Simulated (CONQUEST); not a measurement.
## Density-of-states run of Sn

Sn (4 atoms in the cell), computed with Kohn-Sham DFT of a periodic cell, LDA, PseudoDojo NC LDA, no spin polarisation (CONQUEST 1.3).

The structure derives from an entry of the Crystallography Open Database. It belongs to a series of runs on one base structure; here: volume scaled by 0.8.

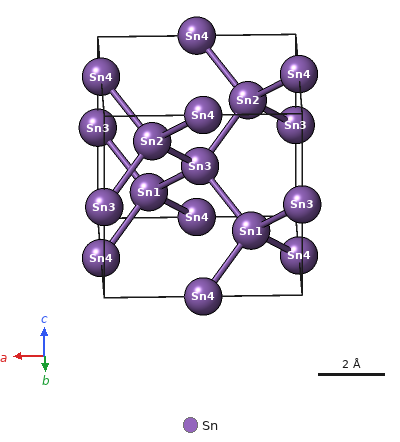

Fig. 1: The input geometry (ball-and-stick view of the cell 2 times as large as that of the calculation, set on its symmetry axes, seen at an oblique angle; atoms are numbered from 1 in the order of the input). Near neighbours in the crystal (not all of them lie inside the picture): Sn has 4 Sn at 2.60 Å.

Input file:
```
IO.Title Sn
IO.Coordinates coords.dat
IO.FractionalAtomicCoords F
IO.Iprint 2
IO.Iprint_init 1
General.NumberOfSpecies 1
General.PseudopotentialType hamann
AtomMove.TypeOfRun static
AtomMove.FullStress T
Grid.GridCutoff 120
DM.SolutionMethod diagon
Diag.MPMesh T
Diag.GammaCentred T
Diag.MPMeshX 4
Diag.MPMeshY 4
Diag.MPMeshZ 3
Diag.kT 0.00183747
minE.SCTolerance 1e-6
Diag.SmearingType 1
Diag.MPOrder 2
SC.MaxIters 100
IO.AtomChargeOutput T
IO.writeDOS T
IO.write_proj_DOS T
IO.DumpChargeDensity T
IO.DumpTotPot T
%block ChemicalSpeciesLabel
1 118.710 Sn
%endblock
```

Run on 1 thread of Intel Xeon @ 2.50GHz (Skylake/Cascade Lake), 64 GiB of memory available, shared host.

Command:
```bash
Conquest, then PostProcessCQ with the Process lines added to Conquest_input
```

What the program printed:
```
Simulation cell dimensions:     8.0216 a0 x     8.0216 a0 x    11.3443 a0

      Atomic coordinates (a0)
         Atom         X         Y         Z  Species
            1    0.0000    4.0108    2.8361        1
            2    4.0108    0.0000    8.5082        1
            3    0.0000    0.0000    5.6721        1
            4    4.0108    4.0108    0.0000        1

         Monkhorst-Pack mesh:   4 x   4 x   3 gamma-centred
        This calculation includes non-local pseudopotentials,
         with a maximum core radius of      7.49378415

    Job title: Sn
    Job to be run: static calculation

    Ground state search:
      Support functions represented with PAO basis
      1:1 PAO to SF mapping
      Non-spin-polarised electrons
      Solving for the K matrix using diagonalisation
      Using order  2 Methfessel-Paxton smearing

    Integration grid size:     40 x   40 x   60

    Integration grid spacing:  0.201 a0 x 0.201 a0 x 0.189 a0

    Number of species:  1
    --------------------------------------------------------
    |   #  mass (au)  Charge (e)  SF Rad (a0)  NSF  Label  |
    --------------------------------------------------------
    |   1    118.710      14.000        7.821   18  Sn     |
    --------------------------------------------------------
          SCF tolerance:                 0.00000100
          SCF iterations:               100

    LibXC version:  6. 2. 2
    Using the LDA functional Slater exchange
    Using the LDA functional Perdew & Wang

           radial cut-off to be used is taken to be max PAO cut-off radius for this species:    7.493784

           greatest ang. mom. for making density from PAOs:  2
    Minimum blocs/proc is     1500. Maximum blocs/proc is     1500
    set_atom_dens: In set_atomic_density, electrons :      56.000000000000
 matrix_size & matrix_size_padH =           72          72

    Screened ion int: energy:    -234.679777937640 Ha

    new_SC_potl: Starting.  Tolerance:  0.10000E-05

    PulayMixSC: Starting Pulay mixing, A_up =  0.500 A_dn =  0.500
    PulayMixSC: Spin non-polarised calculation.
          Harris-Foulkes Energy            :      -314.226849123849320 Ha
          GroundState Energy (kT --> 0)    :      -314.226844381400099 Ha
          Free Energy (E-TS)               :      -314.226842800583654 Ha
          DFT Total Energy                 :      -314.207521308335458 Ha
          Total number of electrons        :        55.999999999999361
    PulayMixSC: Pulay iteration     1 residual:              0.16640E-02
          Harris-Foulkes Energy            :      -314.214044284189015 Ha
          GroundState Energy (kT --> 0)    :      -314.214039508595192 Ha
          Free Energy (E-TS)               :      -314.214037916730604 Ha
          DFT Total Energy                 :      -314.211751985703131 Ha
          Total number of electrons        :        56.000036605458718
    PulayMixSC: Pulay iteration     2 residual:              0.62096E-03
          Harris-Foulkes Energy            :      -314.212221294871824 Ha
          GroundState Energy (kT --> 0)    :      -314.212216456642750 Ha
          Free Energy (E-TS)               :      -314.212214843899687 Ha
          DFT Total Energy                 :      -314.212194890715068 Ha
          Total number of electrons        :        56.000064787758149
    PulayMixSC: Pulay iteration     3 residual:              0.10038E-03
          Harris-Foulkes Energy            :      -314.212201901611138 Ha
          GroundState Energy (kT --> 0)    :      -314.212197044711445 Ha
          Free Energy (E-TS)               :      -314.212195425744881 Ha
          DFT Total Energy                 :      -314.212201119472070 Ha
          Total number of electrons        :        56.000070272530579
    PulayMixSC: Pulay iteration     4 residual:              0.12447E-04
          Harris-Foulkes Energy            :      -314.212201082089905 Ha
          GroundState Energy (kT --> 0)    :      -314.212196224416516 Ha
          Free Energy (E-TS)               :      -314.212194605192053 Ha
          DFT Total Energy                 :      -314.212201068536729 Ha
          Total number of electrons        :        56.000072832488534
    PulayMixSC: Pulay iteration     5 residual:              0.11011E-05
          Harris-Foulkes Energy            :      -314.212201084587093 Ha
          GroundState Energy (kT --> 0)    :      -314.212196227010850 Ha
          Free Energy (E-TS)               :      -314.212194607818731 Ha
          DFT Total Energy                 :      -314.212201084574872 Ha
          Total number of electrons        :        56.000072300703160
    PulayMixSC: Pulay iteration     6 residual:              0.75639E-07
    PulayMixSC: Reached SCF tolerance of  0.75639E-07 after      6 iterations
      | Number of electrons      =        56.000072
      |* band energy as 2Tr[K.H] =       -43.909881474973105 Ha
      |  screened ion-ion energy =      -234.679777937639756 Ha
      |  Ha correction           =         0.858606466302278 Ha
      |  XC correction           =       -36.481148390050791 Ha
      | GS Energy with kT -> 0   =      -314.212196227010850 Ha
      | Free Energy as E-TS      =      -314.212194607818731 Ha
      |* Harris-Foulkes energy   =      -314.212201084587093 Ha
      |* DFT total energy        =      -314.212201084574872 Ha
      |  estimated accuracy      =        -0.000000000012221 Ha
    get_E_and_F: Change in energy during last step of electronic optimisation: -0.24972E-08

    BIBLIOGRAPHY: Please consider citing the following references in the conquest.bib file

    CONQUEST:         Bowler2002pt, Miyazaki2004, Nakata2020
    Basis:            Bowler2019
    DM:               Bowler:2006xr
    Pseudopotentials: Hamann2013, Bowler2019
    XC references from LibXC:
      P. A. M. Dirac.,  Math. Proc. Cambridge Philos. Soc. 26, 376 (1930)
```

File PostProcessCQ.log:
```
CONQUEST charge density conversion and STM image simulation

D. R. Bowler (UCL) and A. Nakata (NIMS)

  Creating projected density of states (pDOS); also generating DOS

  Calculating density of states (DOS)
    Reading k-points from eigenvalues file, not setting from input file
    Fermi level:     -0.14134 Ha   (=    -3.846 eV)
  Reading bands between   -0.100E+13Ha and    0.100E+13Ha
  Bands     1 to    72 were written out by CONQUEST
  DOS lower limit set by user:     -0.74130 Ha
  DOS upper limit set by user:      0.25870 Ha
  Sigma set by user:     0.002000 Ha
  Dividing DOS into   401 bins of width     0.002540 Ha
 iDOS_low is    19.999999994000088
  DOS between      -0.749 Ha and Ef integrates to       16.000 electrons
  DOS between      -0.749 Ha and       0.267 Ha integrates to       39.750 electrons

  Calculating projected density of states (DOS)
    Resolving in l
    Producing pDOS for all atoms in cell
  Opening block file: hilbert_make_blk.dat
  Original run on        1 processors
  Results of integrating pDOS between      -0.749 and       0.267 Ha (electrons per atom).
       Atom       Total        l=0        l=1        l=2
          1       4.000      1.315      2.381      0.305
          2       4.000      1.315      2.381      0.305
          3       4.000      1.315      2.381      0.305
          4       4.000      1.315      2.381      0.305
  Integrated pDOS:      16.000 electrons
```

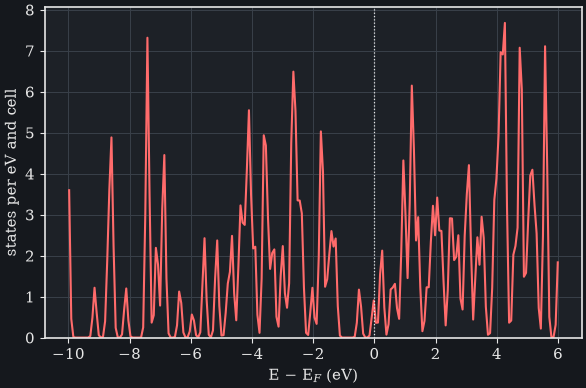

Fig. 2: Density of states from the levels on the mesh of the run, whose fine structure reflects that mesh, with energies from the Fermi level of the run. At the top of the window the curve may fall because the computed bands end.

Results in brief:

```tsv
quantity	value
outcome	converged
space group (tolerance 0.01 Å)	Fd-3m (227)
electrons treated	56
free energy	−8550.1494 eV
Fermi energy of the self-consistent step	−3.846 eV
gap on the k-point mesh	0.22 eV
wall time	30 s
peak memory	0.59 GiB
```
